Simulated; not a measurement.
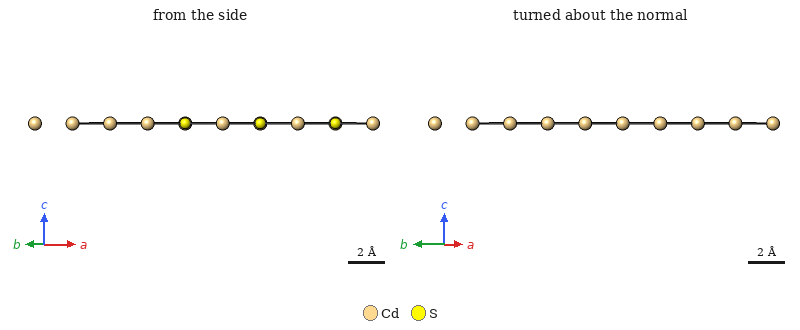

A ball-and-stick picture of a periodic sheet, seen from the side and turned about the normal. The surface normal points up in side views; the vacuum is left out. 3×3 cells are drawn in the plane, with atoms at the edges repeated.

The cell holds 1 Cd, 1 S.

**Give the termination of both faces.**

The top face ends in Cd and S, the bottom face in Cd and S. The two faces are alike.

**Estimate the thickness.**

About 0.0 Å from the lowest to the highest atom.

**What is bonded to what?**

The Cd atoms are each bonded to three S in a trigonal planar arrangement at about 2.4 Å. Around each S lie three Cd in a trigonal planar arrangement at about 2.4 Å. The contacts within bonding distance build CdS layers parallel to the surface.

The model was built from a structure listed in the Materials Project. The cell was then strained or its atoms displaced on purpose. The program was used for an electronic-structure calculation on it.

The PBEsol single point behind this (2 atoms in its input) took 3.9 s (wall time) on one thread (processor not recorded). Command: `dft run input.yaml --threads 1 --pin off --max-ram 1331MiB --backend cpu --events-out ev --progress --plain --runs-dir out`. The program was a development build.
